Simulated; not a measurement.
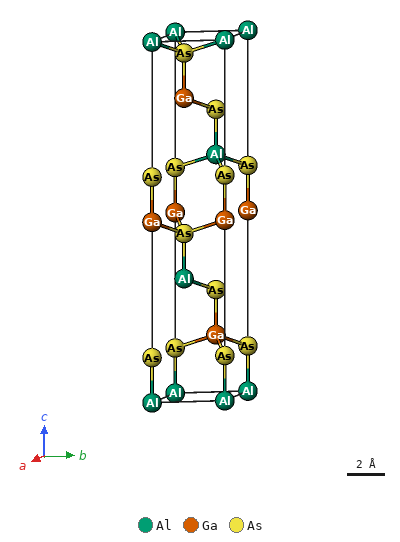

Figure 1. The starting structure (ball-and-stick view of the cell 3 times as large as that of the calculation, set on its symmetry axes, seen slightly off an axis). Near neighbours in the crystal (not all of them lie inside the picture): Al has 4 As at 2.48 Å; Ga has 4 As at 2.48 Å; As has 1 Al at 2.48 Å and 3 Ga at 2.48 Å; As has 3 Al at 2.48 Å and 1 Ga at 2.48 Å.

## Run report: AlGaAs2, geometry relaxation

AlGaAs2 (R3m, 4 atoms in the cell), computed with DFT r2SCAN, scalar-relativistic, plane waves, PAW, no spin polarisation.

The structure derives from a Materials Project entry. It belongs to a series of runs on one base structure; here: volume × 1.03, shape and atoms relaxed.

## Output
```
basis.fft_grid_basis auto: the FFT boxes are laid along the combinations [[1, -1, 0], [0, 1, 0], [0, -1, 1]] of the cell's own vectors, 4.052, 7.017 and 4.052 Å long. The dense box has 30×54×30 points. Along the cell's own vectors, as sized, it would have 54×54×54, 3.24 times as many. Of the 6 symmetry operations that the crystal satisfies within crystal.symmetry.tolerance (time reversal apart; of a slab, those that keep its plane) the dense box along the cell's own vectors carries 6, and the one as laid loses 4 of those. basis.fft_grid_basis: typed keeps the cell's own vectors: state it where this run's energies or levels are differenced outside the engine with another run's, or held beside a run that keeps those vectors. Those combinations have planes normal to reciprocal vector 3, as the cell's own vectors have. Each planar average written beside output.write_density, output.write_potential has a row for each plane of the box: 30. The volumetric files lie along those combinations, not along the cell's own vectors: a cube or XSF file states them, and fields.json those of NumPy files.
Engine: dft, x86_64-unknown-linux-gnu
Pseudopotentials: kind: paw
Pseudopotential: Al, paw, valence charge 3, recommended cutoff 500 eV (meta_gga), Al.paw
Pseudopotential: Ga, paw, valence charge 13, recommended cutoff 500 eV (meta_gga), Ga.paw
Pseudopotential: As, paw, valence charge 15, recommended cutoff 500 eV (meta_gga), As.paw
Functional definition: r2SCAN
  parameter k0 = 0.174
  parameter k1 = 0.065
  parameter a1 = 4.9479
  exchange = r2scan_x(k0 = k0, k1 = k1, a1 = a1)
  correlation = r2scan_c
Crystal: 4 atoms, lattice volume = 94.039 Å³
Basis set: ecut = 500 eV, 2437 PW (Γ), FFT grids on a1−a2, a2, −a2+a3, exchange–correlation on 120×216×120 points (64 copies of the dense FFT grid, shifted against one another)
Bands: 28, of which v1, the nominal top of the filled ones, is band 23 counted from 1 (22 counted from 0)
Symmetry: 6 space group operations
Space group: R3m (ITA 160), of the structure as read, at distance tolerance 4.5e-5 Å
k-points: 189 of 1728 (time reversal used)
Non-local potential: Al, projectors of the file, l = 0: 2, l = 1: 2, l = 2: 1
Non-local potential: Ga, projectors of the file, l = 0: 2, l = 1: 2, l = 2: 3, l = 3: 1
Non-local potential: As, projectors of the file, l = 0: 2, l = 1: 2, l = 2: 3, l = 3: 1
PAW form: soft (Blöchl's): semilocal exchange-correlation on the pseudo side does not see the compensation charge
PAW frozen core: Al, regenerated for the run's functional (the file was generated under x = pbe(κ = 0.804, μ = 0.2195149727645171), c = pbe(β = 0.06672455060314922))
PAW frozen core: Ga, regenerated for the run's functional (the file was generated under x = pbe(κ = 0.804, μ = 0.2195149727645171), c = pbe(β = 0.06672455060314922))
PAW frozen core: As, regenerated for the run's functional (the file was generated under x = pbe(κ = 0.804, μ = 0.2195149727645171), c = pbe(β = 0.06672455060314922))
PAW one-centre angular grid: Al, 302 points (default); XC on 160 Gauss nodes
PAW one-centre angular grid: Ga, 590 points (default); XC on 160 Gauss nodes
PAW one-centre angular grid: As, 590 points (default); XC on 160 Gauss nodes
Initial density: superposition of atomic densities (neutral atoms: chi_scale 0, normalization atom), corrected by the library's trained network
Initial wavefunctions: pseudopotential atomic-orbital guess
Functional: x = r2scan, c = r2scan; τ floored in thin density (d = 2e-4 eV/Å³)
SCF iter   1: F=—  HF=-14061.947838 eV  |F-HF|=—  |Δ(HF+E_count)|=         —  Δρ=6.02e-3  dr2=2.53e-2  dr2_τ=1.17e-2  ethr=1.77e-3  ⟨swp⟩=6.6  Hψ=23647  notcnv=0
preconditioner: auto → Resta (q_TF=auto, 2.422 Å⁻¹)  ε∞=3.2  [insulator: Δε(μ)=1.086 eV  Ē_g=13.196 eV  σ=0.020 eV  W_gap=1.00  n_scr=28 (ndim 8)  ℏωp=19.5 eV  f_vac=0.046  D(μ)=0.00/eV (n_scr^D=0)  ε∞_Penn≈3.2]
SCF iter   2: F=—  HF=-14061.972719 eV  |F-HF|=—  |Δ(HF+E_count)|=   2.49e-2  Δρ=2.00e-3  dr2=4.80e-3  dr2_τ=5.66e-5  ethr=5.50e-5  ⟨swp⟩=3.0  Hψ=12620  notcnv=0  defer=189
SCF iter   3: F=—  HF=-14061.971969 eV  |F-HF|=—  |Δ(HF+E_count)|=   7.49e-4  Δρ=1.49e-3  dr2=1.81e-3  dr2_τ=1.26e-5  ethr=1.04e-5  ⟨swp⟩=2.0  Hψ=8323  notcnv=0  defer=189
SCF iter   4: F=—  HF=-14061.971853 eV  |F-HF|=—  |Δ(HF+E_count)|=   1.17e-4  Δρ=2.48e-4  dr2=5.70e-5  dr2_τ=1.76e-6  ethr=3.93e-6  ⟨swp⟩=2.9  Hψ=8286  notcnv=0  defer=189
SCF iter   5: F=—  HF=-14061.971840 eV  |F-HF|=—  |Δ(HF+E_count)|=   1.27e-5  Δρ=1.21e-4  dr2=1.43e-5  dr2_τ=2.19e-7  ethr=1.24e-7  ⟨swp⟩=2.0  Hψ=9479  notcnv=0  defer=189
SCF iter   6: F=—  HF=-14061.971844 eV  |F-HF|=—  |Δ(HF+E_count)|=   4.32e-6  Δρ=3.61e-5  dr2=2.26e-6  dr2_τ=2.41e-8  ethr=3.10e-8  ⟨swp⟩=3.0  Hψ=9450  notcnv=0  defer=189
SCF iter   7: F=—  HF=-14061.971845 eV  |F-HF|=—  |Δ(HF+E_count)|=   5.71e-7  Δρ=1.03e-5  dr2=1.66e-7  dr2_τ=9.59e-10  ethr=4.90e-9  ⟨swp⟩=2.0  Hψ=6237  notcnv=0  defer=189
SCF iter   8: F=-14061.971845 eV  HF=-14061.971845 eV  |F-HF|=1.84e-9  |Δ(HF+E_count)|=   6.82e-8  Δρ=2.53e-6  dr2=9.19e-9  dr2_τ=1.34e-10  ethr=2.17e-10  ⟨swp⟩=12.9  Hψ=36168  notcnv=0
SCF 1 converged in 8 iterations: F = -14061.971845 eV  dr2 = 9.19e-9
  greatest PAW one-centre occupation: 0.999 electrons in one spin orbital (limit 2), on the As atom at site 2 (counted from 0), in its partial waves of l = 2
relax step   1: F+E_penalty+E_count = -14061.97184485 eV  Δ(F+E_penalty+E_count) = +0.000e0 eV  max|allowed force component| = 5.783e-3 eV/Å  Δτ_max = 0.0000 Å  P = -2.048 GPa  Ω = 94.039 Å³  fix = [volume]  reactions: volume -2.048 GPa  (8 SCF iters, dr2 threshold 1.00e-7 eV, accepted)
Initial density: handed on by an earlier stage of this run
Initial wavefunctions: pseudopotential atomic-orbital guess (no wavefunctions were taken with the density)
iter 1 solved again at ethr=1.71e-7 eV; its pass at ethr=3.10e-3 eV (dr2=7.86e-5 eV) is discarded
SCF iter   1: F=—  HF=-14061.971846 eV  |F-HF|=—  |Δ(HF+E_count)|=         —  Δρ=2.82e-6  dr2=8.12e-9  dr2_τ=1.41e-10  ethr=1.71e-7  ⟨swp⟩=2.6  Hψ=35361  notcnv=0
eigensolver tolerance schedule: the retry pair's looser diagonalisation over-reported the residual by 9677.44 of it (diagonalisation noise at 1.14 of the residual, at the tolerance the schedule requests for it); recorded, not acted on — ethr = c·dr2/N_el stays at c = 1.0e-1
preconditioner: auto → Resta (q_TF=auto, 2.422 Å⁻¹)  ε∞=3.2  [insulator: Δε(μ)=1.157 eV  Ē_g=13.085 eV  σ=0.020 eV  W_gap=1.00  n_scr=28 (ndim 8)  ℏωp=19.5 eV  f_vac=0.040  D(μ)=0.00/eV (n_scr^D=0)  ε∞_Penn≈3.2]
SCF iter   2: F=—  HF=-14061.971845 eV  |F-HF|=—  |Δ(HF+E_count)|=   8.09e-7  Δρ=1.65e-6  dr2=4.44e-9  dr2_τ=2.59e-11  ethr=1.77e-11  ⟨swp⟩=3.0  Hψ=11573  notcnv=0
SCF iter   3: F=—  HF=-14061.971845 eV  |F-HF|=—  |Δ(HF+E_count)|=  3.17e-10  Δρ=7.50e-7  dr2=6.85e-10  dr2_τ=9.32e-12  ethr=9.66e-12  ⟨swp⟩=2.0  Hψ=7749  notcnv=0
SCF iter   4: F=—  HF=-14061.971845 eV  |F-HF|=—  |Δ(HF+E_count)|=  8.37e-11  Δρ=2.93e-7  dr2=1.83e-10  dr2_τ=2.11e-12  ethr=1.49e-12  ⟨swp⟩=2.0  Hψ=7749  notcnv=0
SCF iter   5: F=-14061.971845 eV  HF=-14061.971845 eV  |F-HF|=3.09e-11  |Δ(HF+E_count)|=  7.28e-12  Δρ=2.20e-7  dr2=4.34e-11  dr2_τ=5.32e-13  ethr=1.00e-12  ⟨swp⟩=6.0  Hψ=22386  notcnv=0
SCF 2 converged in 5 iterations: F = -14061.971845 eV  dr2 = 4.34e-11
relax step   2: F+E_penalty+E_count = -14061.97184485 eV  Δ(F+E_penalty+E_count) = -2.341e-9 eV  max|allowed force component| = 5.776e-3 eV/Å  Δτ_max = 0.0000 Å  P = -2.048 GPa  Ω = 94.039 Å³  fix = [volume]  reactions: volume -2.048 GPa  stress off target by 8.33e-4 GPa on what of the cell is left free  SCF on the basis re-selected at this cell (its energy is not comparable with the rows above)  (5 SCF iters)
```

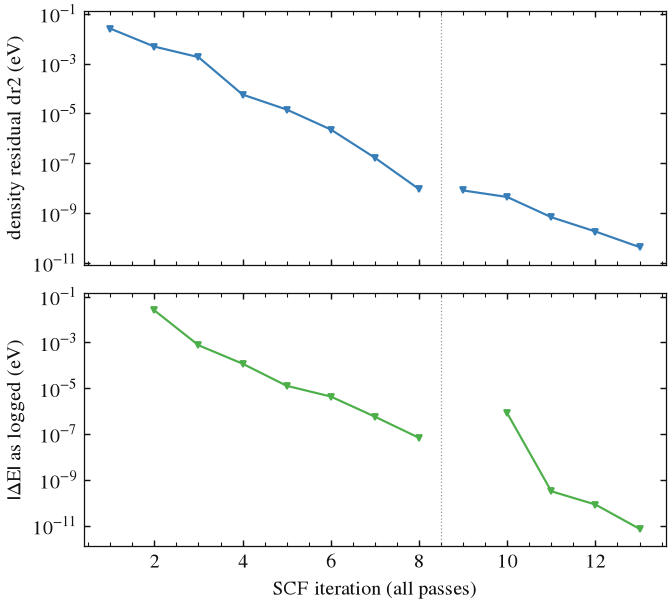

Figure 2. Convergence of the self-consistent field: density residual dr2 and size of the energy change against the SCF iteration. The dotted lines part the SCF passes of the relaxation: geometry steps, rejected trials and re-solves on a re-selected basis. The passes take 8 and 5 iterations.

```
basis re-selected at this cell: Δ(F+E_penalty+E_count) = -2.341e-9 eV, ΔP = +0.000 GPa vs the last step (what re-selecting the basis moved, of the pressure what is left beyond the Pulay correction that the steps carried, after the strain that the cell walked since its last selection, with what the two solves' SCF thresholds leave and, on support functions, any second-order correction that the steps lacked; it is no measure of the basis error at this ecutwfc). This SCF's stress stands 8.33e-4 GPa from its target on what of the cell is left free (relax.cell.stress_tol is 1.00e-1 GPa) and its largest allowed force component is 5.78e-3 eV/Å (relax.f_tol is 1.00e-2 eV/Å): within both
SCF converged after 5 iterations
Free energy (F): -14061.971845 eV
Harris-Foulkes:  -14061.971845 eV  (|F-HF|=3.09e-11)
Internal energy: -14061.971845 eV  (E = F + TS)
E sigma→0 (E₀):  -14061.971845 eV
Fermi energy:    7.175544 eV
--- Per-component energies (eV) ---
  E_band       = -633.608839
  E_kinetic    = 343.504347
  E_local      = -6466.432151  (includes V_loc(G=0)·N_el)
  E_nonlocal   = -902.980101
  E_hartree    = 3313.938938
  E_xc         = -246.822860
  E_vxc        = -258.207428  (∫ρ·V_xc dr)
  E_paw        = -6173.588849  (= ΣΔE_a)
  E_vpaw       = 9.602656  (= ΣTr[D̂ρ^β])
  E_aug_tail   = -0.000051  (compensation charges beyond the density's cutoff)
  E_vtau       = 13.025988  (kinetic-family band-sum trace: ∫τ·v_τ [+ j·A + Jᵃ·Aᵃ] dr)
  E_ewald      = -3925.963124
  E_core_change = -3.627993  (= ΣΔE_core)
  E_smearing   = -0.000000  (= −TS)
  E_closure    = -0.000000  (closes the sum)
  Σ components = -14061.971845   (vs F -14061.971845, Δ=0.00e0)
--- Forces (eV/Å), atoms counted from 1 ---
  atom   1  Al     0.00000000     0.00000000    -0.00157850
  atom   2  Ga     0.00000000     0.00000000    -0.00212913
  atom   3  As     0.00000000    -0.00000000    -0.00205942
  atom   4  As     0.00000000     0.00000000     0.00577897
  max |Σ_I F_I| component: 1.19e-5 eV/Å
--- Stress (GPa, compression-positive) ---
       -2.048132       0.000000       0.000000
        0.000000      -2.048132       0.000000
       -0.000000      -0.000000      -2.046882
  P = ⅓ Tr σ = -2.0477 GPa (-20.477 kbar)
--- Band table (eV; the first three rows and the last of 189) ---
  k-point 0: bands = ["-28.8591", "-28.8591", "-28.8363", "-28.8336", "-28.8336", "-28.7041", "-28.6915", "-28.6915", "-28.6734", "-28.6734", "-8.4161", "-8.3683", "-8.3683", "-8.3014", "-8.3014", "-5.9441", "-4.3600", "0.5143", "5.5874", "5.5874", "6.5724", "6.5971", "6.5971", "7.7538", "8.8859", "10.9232", "10.9246", "10.9246"]
  k-point 1: bands = ["-28.8591", "-28.8591", "-28.8363", "-28.8337", "-28.8336", "-28.7041", "-28.6915", "-28.6915", "-28.6734", "-28.6733", "-8.4164", "-8.3703", "-8.3666", "-8.3023", "-8.3012", "-5.8748", "-4.3168", "0.5645", "5.0481", "5.5010", "5.7790", "6.4303", "6.4645", "8.4710", "9.3693", "10.7932", "11.1738", "11.1766"]
  k-point 2: bands = ["-28.8592", "-28.8588", "-28.8362", "-28.8337", "-28.8336", "-28.7039", "-28.6916", "-28.6915", "-28.6734", "-28.6731", "-8.4186", "-8.3739", "-8.3620", "-8.3045", "-8.3006", "-5.6715", "-4.1968", "0.6932", "4.0674", "4.5743", "5.2892", "6.0404", "6.1315", "9.2349", "9.9621", "10.5852", "11.5928", "11.7808"]
  k-point 188: bands = ["-28.8591", "-28.8591", "-28.8363", "-28.8336", "-28.8336", "-28.7041", "-28.6915", "-28.6915", "-28.6734", "-28.6734", "-8.4176", "-8.3683", "-8.3683", "-8.3014", "-8.3014", "-5.4475", "-5.1572", "2.5446", "3.1861", "5.8622", "5.8622", "6.1637", "6.1637", "8.5056", "9.3217", "11.6039", "11.6039", "11.7514"]
--- Relaxed structure (1 steps of the walk, 1 accepted, 1 SCFs on fresh bases) ---
  F+E_penalty+E_count = -14061.97184485 eV   max|allowed force component| = 5.776e-3 eV/Å   (the final SCF, on the basis selected at the relaxed cell)
  cell:  # Å, volume = 94.0387 Å³
    - [2.0257673303809565, 1.1695773135109946, 6.615108534]
    - [-2.0257673303809565, 1.1695773135109946, 6.615108534]
    - [0.0, -2.33915462702199, 6.615108534]
  atoms:
    - { symbol: Al, position: [0.9997014526000002, 0.9997014526000002, 0.9997014526000001] }
    - { symbol: Ga, position: [0.5002093934, 0.5002093934, 0.5002093934] }
    - { symbol: As, position: [0.12486166950000004, 0.12486166950000004, 0.12486166950000002] }
    - { symbol: As, position: [0.6252284845, 0.6252284845, 0.6252284845000001] }
```

## Trajectory as extended XYZ (Å, eV, eV/Å), 2 frames, from step=1 to step=2
```
4
Lattice="2.0258 1.1696 6.6151 -2.0258 1.1696 6.6151 0.0000 -2.3392 6.6151" Properties=species:S:1:pos:R:3:forces:R:3 step=1 energy=-14061.97185 pressure_GPa=-2.05
Al    0.0000    0.0000   19.8394    0.0000   0.0000  -0.0016
Ga    0.0000    0.0000    9.9268    0.0000   0.0000  -0.0021
As    0.0000    0.0000    2.4779    0.0000   0.0000  -0.0021
As    0.0000    0.0000   12.4079    0.0000   0.0000   0.0058
4
Lattice="2.0258 1.1696 6.6151 -2.0258 1.1696 6.6151 0.0000 -2.3392 6.6151" Properties=species:S:1:pos:R:3:forces:R:3 step=2 energy=-14061.97185 pressure_GPa=-2.05
Al    0.0000    0.0000   19.8394    0.0000   0.0000  -0.0016
Ga    0.0000    0.0000    9.9268    0.0000   0.0000  -0.0021
As    0.0000    0.0000    2.4779    0.0000   0.0000  -0.0021
As    0.0000    0.0000   12.4079    0.0000   0.0000   0.0058
```

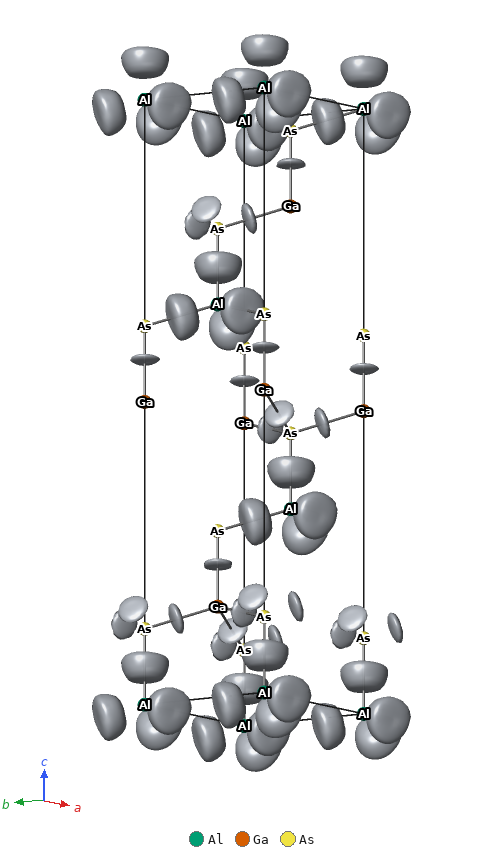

Figure 3. Isosurface of the electron localisation function at 0.75 (grey), seen at an oblique angle. Only the valence region is drawn (cores and ρ < 0.01 e/Å³ removed). Sticks mark near contacts. The outline is the cell set on symmetry axes. Profiles from the grid: Al–As (2.48 Å): the ELF peaks at about 0.95 between the atoms, which marks localised, shared-pair bonding. The fields are those of the smooth PAW valence density.

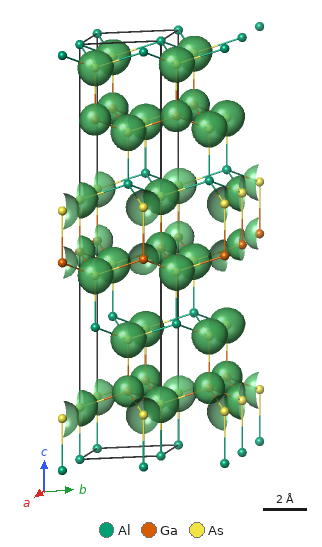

Figure 4. Isosurface of the valence charge density (pseudo) at 0.8 e/Å³ (green), seen slightly off an axis. Sticks mark near contacts. The outline is the cell set on symmetry axes. At this value the density breaks into separate islands; it holds about 70 % of the electrons treated as valence (semicore included). It is pinched off along the Al–As (2.48 Å) and Ga–As (2.48 Å) contacts. On the grid the lowest density along these lines, outside the cores, is 0.34 e/Å³ (Al–As, 2.48 Å) and 0.45 e/Å³ (Ga–As, 2.48 Å).

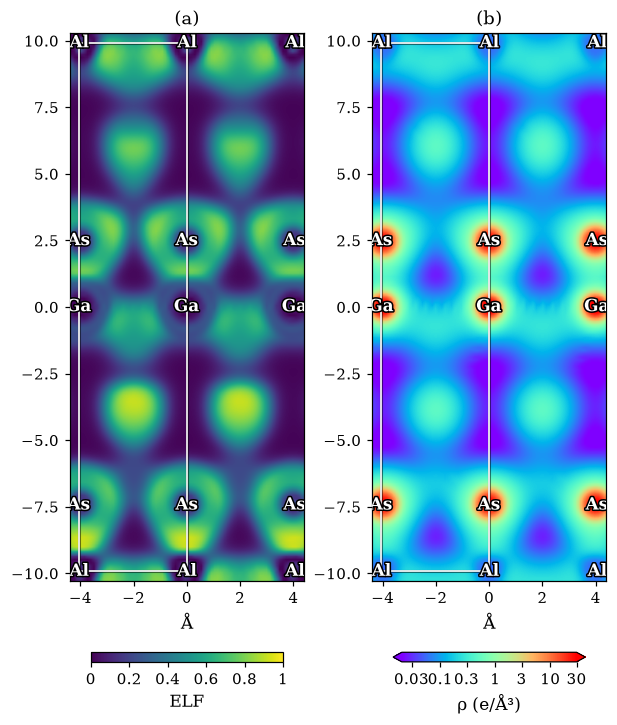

Figure 5. (a) ELF; (b) valence pseudo-density on the (100) plane of the conventional cell. The section cuts through Al, Ga and As sites. Ga–As (2.48 Å): ρ is about 0.48 e/Å³ halfway; the ELF peaks at about 0.80 between the atoms, which marks a covalent bond. Away from the nuclei the density in this plane falls to 0.01 e/Å³ at its lowest.

The run was set up as follows.

## The input
```yaml
crystal:
  lattice:
    - [2.0257673304, 1.1695773135, 6.615108534]
    - [-2.0257673304, 1.1695773135, 6.615108534]
    - [0.0, -2.339154627, 6.615108534]
  atoms:
    - { symbol: Al, position: [0.9997014526, 0.9997014526, 0.9997014526] }
    - { symbol: Ga, position: [0.5002093934, 0.5002093934, 0.5002093934] }
    - { symbol: As, position: [0.1248616695, 0.1248616695, 0.1248616695] }
    - { symbol: As, position: [0.6252284845, 0.6252284845, 0.6252284845] }
basis:
  ecutwfc: 500
kpoints:
  mp_grid: { grid: [12, 12, 12] }
hamiltonian:
  xc: r2scan
scf:
  occupations: { method: gaussian, width: 0.02 }
output:
  forces: true
  stress: true
  eigenvalues: true
  write_density: true
  write_potential: true
  elf: true
  volumetric_format: npy
relax:
  adjacent_minimum: "off"
  f_tol: 0.01
  max_steps: 30
  cell: { stress_tol: 0.1, fix: [volume] }
```

Launch command:
```bash
dft run input.yaml --threads 1 --pin off --max-ram 2560MiB --backend cpu --events-out ev --progress --plain --runs-dir out
```

## Key numbers

```json
{"quantity": "outcome", "value": "converged"}
{"quantity": "space group (tolerance 0.01 Å)", "value": "R3m (160)"}
{"quantity": "electrons treated", "value": "46"}
{"quantity": "free energy", "value": "−14061.9718 eV"}
{"quantity": "Fermi energy", "value": "7.176 eV"}
{"quantity": "gap on the k-point mesh", "value": "1.16 eV"}
{"quantity": "pressure", "value": "−2.05 GPa"}
{"quantity": "final volume", "value": "94.04 Å³"}
{"quantity": "largest force (length of the vector) at the end", "value": "0.006 eV/Å"}
{"quantity": "final cell", "value": "a = 7.017 Å, b = 7.017 Å, c = 7.017 Å, α = 33.56°, β = 33.56°, γ = 33.56°"}
{"quantity": "hardware", "value": "1 thread of Intel Xeon (Sapphire Rapids), 32 GiB of memory available, shared host"}
{"quantity": "wall time", "value": "2.4 min"}
{"quantity": "peak memory", "value": "0.93 GiB"}
```
